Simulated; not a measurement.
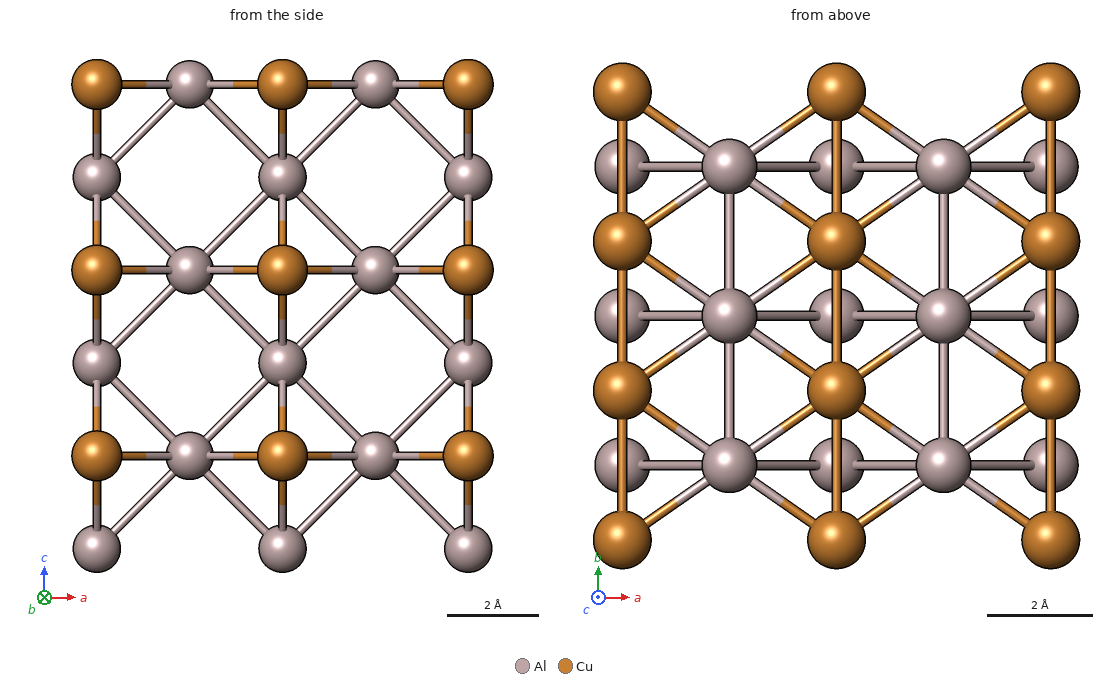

A ball-and-stick picture of a periodic slab, seen from the side and from above. The surface normal points up in side views; the vacuum is left out. 2×3 cells are drawn in the plane, with atoms at the edges repeated.

The cell holds 6 Al, 3 Cu.

### What is exposed at the top and at the bottom?

The top face ends in Al and Cu, the bottom face in Al. The faces differ, so the slab can carry a dipole.

### How far apart are the outermost atoms along the normal?

About 10 Å from the lowest to the highest atom.

### What is the order of the atomic planes, starting from the top?

Six planes: AlCu / Al / AlCu / Al / AlCu / Al.

The structure comes from a structure listed in the Materials Project. The crystal was then opened or pressed together across a cut. A calculation with the program used it as input.

Time and hardware: the PBEsol single point behind this (9 atoms in its input) took 70 s of wall time on 2 threads of Intel Xeon at 2.7 GHz, with a peak memory of 1.2 GiB. The host was shared, so the time is rough. The program was a development build.
